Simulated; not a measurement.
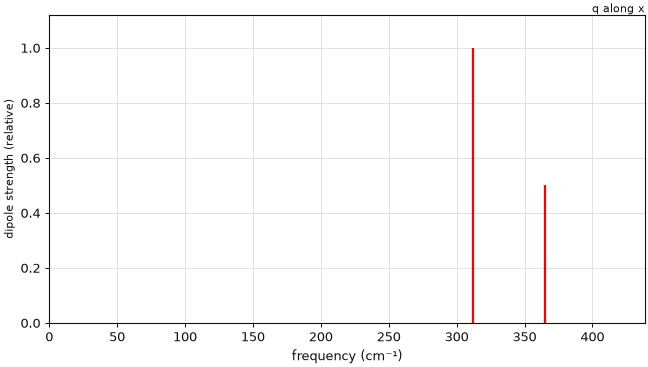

Plotted: polar optical modes, transverse and longitudinal, approaching the zone centre along x for ZnS, space group F-43m (No. 216). The spectrum is scaled to its strongest line.

The given structure:
```yaml
crystal:
  lattice:
    - [0.00000, 2.62026, 2.62026]
    - [2.62026, 0.00000, 2.62026]
    - [2.62026, 2.62026, 0.00000]
  atoms:
    - { symbol: Zn, position: [0.00000, 0.00000, 0.00000] }
    - { symbol: S, position: [0.75000, 0.75000, 0.75000] }
```

How it was computed, with an electronic-structure code: optical phonons of an insulator on the approach to the zone centre along x, y and z with the field of polar modes, imaginary frequencies are negative; plane waves with PAW datasets. Level: PBEsol, no spin polarisation.

- wave cutoff: 420 eV
- k mesh: 10×10×10
- occupations: fixed
- pressure: 6 GPa

### Which of the stronger lines are transverse and which longitudinal?

The transverse (TO, twofold) lines lie at 311.9 and the longitudinal (LO) ones at 364.9 cm⁻¹, the same along x, y and z by the cubic symmetry.

The computed values:

```tsv
at	frequency (cm⁻¹)	degeneracy	dipole strength ((D/Å)²/amu)
x	311.9	2	7.38
x	364.9	1	3.69
```

Timing: the PBEsol phonon run behind this took 85 s of wall time on one thread of Intel Xeon Platinum 8175M (Skylake/Cascade Lake), with a peak memory of 0.66 GiB. The command was `dft run input.yaml --threads 1 --pin off --max-ram 3072MiB --backend cpu --events-out ev --progress --plain --runs-dir out`. The host was shared with other jobs. The program was a development build.
